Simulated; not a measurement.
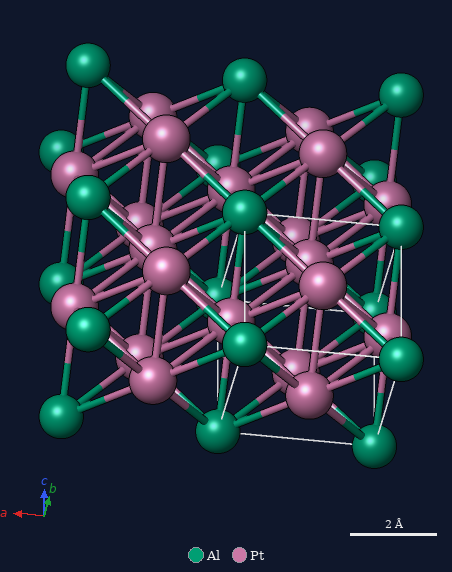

This is the input geometry for a relaxation of crystalline AlPt3 (a generated structure, set up in Pm-3m) (coarse preliminary run). A ball-and-stick model of the cell of the calculation, repeated 2 × 1 × 2 with one cell outlined, seen from a free direction.

Case: Y → Al on all its sites, cell and atoms relaxed.

Level of theory: DFT PBEsol, scalar-relativistic, plane waves, PAW.

The input:
```yaml
crystal:
  lattice:
    - [3.7373392288, 0.0, 0.0]
    - [0.0, 3.7373392288, 0.0]
    - [0.0, 0.0, 3.7373392288]
  atoms:
    - { symbol: Al, position: [0.0, 0.0, 0.0] }
    - { symbol: Pt, position: [0.0, 0.5, 0.5] }
    - { symbol: Pt, position: [0.5, 0.0, 0.5] }
    - { symbol: Pt, position: [0.5, 0.5, 0.0] }
basis:
  ecutwfc: 420
kpoints:
  mp_grid: { grid: [6, 6, 6] }
hamiltonian:
  xc: pbesol
scf:
  occupations: { method: gaussian, width: 0.1 }
output:
  forces: true
  stress: true
  eigenvalues: true
relax:
  adjacent_minimum: "off"
  f_tol: 0.05
  max_steps: 60
  cell: { stress_tol: 0.5 }
```

Run as
```bash
dft run input.yaml --threads 1 --pin off --max-ram 2560MiB --backend cpu --events-out ev --progress --plain --runs-dir out
```

Question: What does the optimiser find from here?

Answer: Over 3 accepted moves (4 points after the start) the energy falls by 150 meV per atom. All forces vanish by symmetry, so only the cell relaxes. The pressure goes from 35.86 to 0.18 GPa. At 1 point the geometry stayed and the basis and grid were re-selected for the new cell (energy shift of 0.7 meV per atom at most each time). No atom moves by more than 0.005 Å relative to the cell. Cell: a = b = c 3.737 → 3.874 Å (+3.6 %). Volume +11.3 %. Among the contacts that change: Al1–Pt2 2.643 → 2.739 Å, Pt2–Pt3 2.643 → 2.739 Å. The space group stays Pm-3m (No. 221). Cost: 9 s on 1 thread of Arm Neoverse V2, on a shared host, peak memory 0.33 GiB.

The end point in the same view:

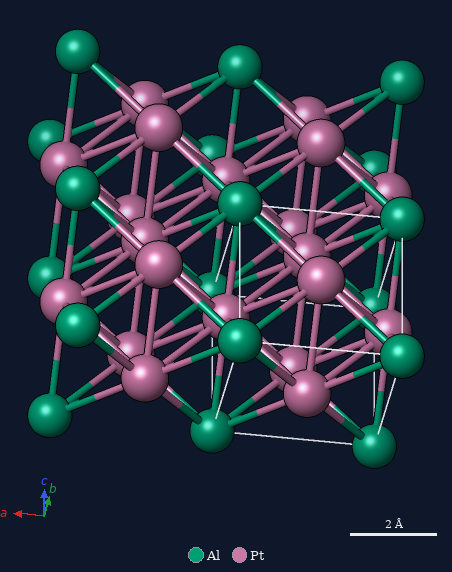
